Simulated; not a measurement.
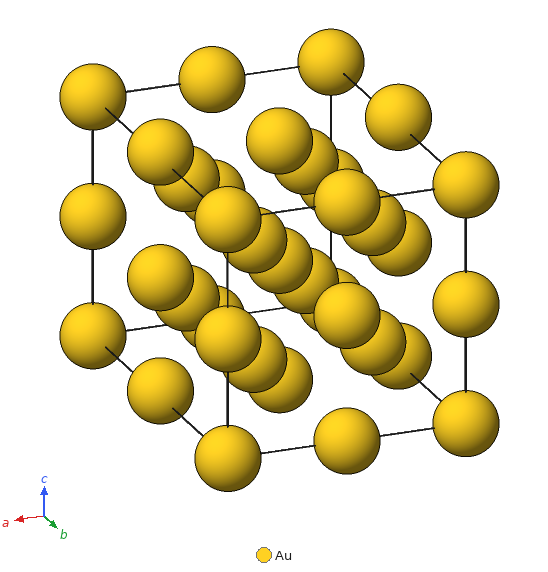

Shown here is a spheres-only view of the crystal, taken from a general direction. One conventional unit cell is framed, with atoms on its boundary repeated.

Give a description of the structure.

The element is gold. Space group Imm2 (No. 44), lattice body-centred orthorhombic. The cell holds 16 atoms. Au is coordinated by twelve Au in a distorted cuboctahedral arrangement.

The model was built from a measured structure from the Crystallography Open Database. The cell was then strained or its atoms displaced on purpose. An electronic-structure calculation with the program was run on it.

At this level of theory the cell isn't at rest (force components up to 0.8 eV/Å), so its distances can differ from those at equilibrium, the more so the softer the solid.

Cost: the PBEsol single point behind this (8 atoms in its input) took 78 s (wall time) on 2 threads of Arm Neoverse V2, with a peak memory of 1.5 GiB. The host was shared, so the time is rough. The program was a development build.
